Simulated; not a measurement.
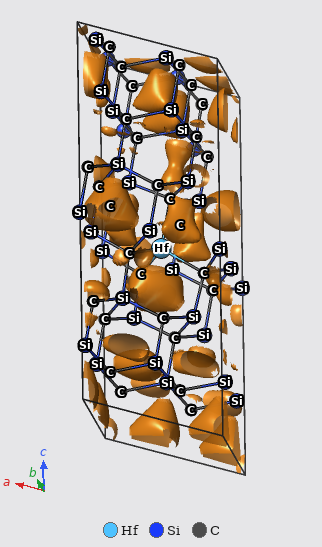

Figure 1: Hf on a silicon site in SiC (48-site supercell, charge −1 at the neutral defect's positions). Change of density from the neutral defect, for each electron added, positive where density is gained: orange surfaces at +0.004, none at −0.004 1/Å³, in the supercell (defect at the centre) seen at an oblique angle (the regions close to the nuclei are left out). Cores are masked to 1.0 Å (Hf), 0.8 Å (Si) and 0.6 Å (C).

Host space group Cmc2_1; k mesh 2×2×2, Gaussian smearing of 0.05 eV; spin-polarised; the charge is compensated by a uniform background, with no correction for the cell's size. Periodic copies of the defect are only 6.2 Å apart, so its states may overlap. The defect started at one place with small seeded moments; other sites and spin states weren't tried.

Method: DFT PBE, scalar-relativistic, plane waves, PAW.

The plotted fields are those of the smooth pseudo-waves, so they aren't physical inside the PAW spheres.

> Does the defect hold the charge?

The map is the change of the whole density, so it holds the host's screening as well as the carrier: under 10 % of it stands above the even share that like atoms far from the site hold, and about 15 % lies on the five atoms within 2.1 Å of the site, out of 48.
- Shares are sums over atomic cells sized by the Bader volumes.
- The moment goes from 0.0 to 0.4 μB; a value that isn't whole means levels partly filled, by the smearing or over the k-points.
- The charged cell has no gap at its Fermi level and the moment changes by less than the charge: the charge is exchanged largely with partly filled bands or levels, so in this small cell it isn't a clean charge state of the defect, whatever the isolated defect does.

Run times: 12 min (charged defect), 8.7 s (perfect supercell) and 5.6 min (neutral defect), on 4 threads of Arm Neoverse N1 (shared host).
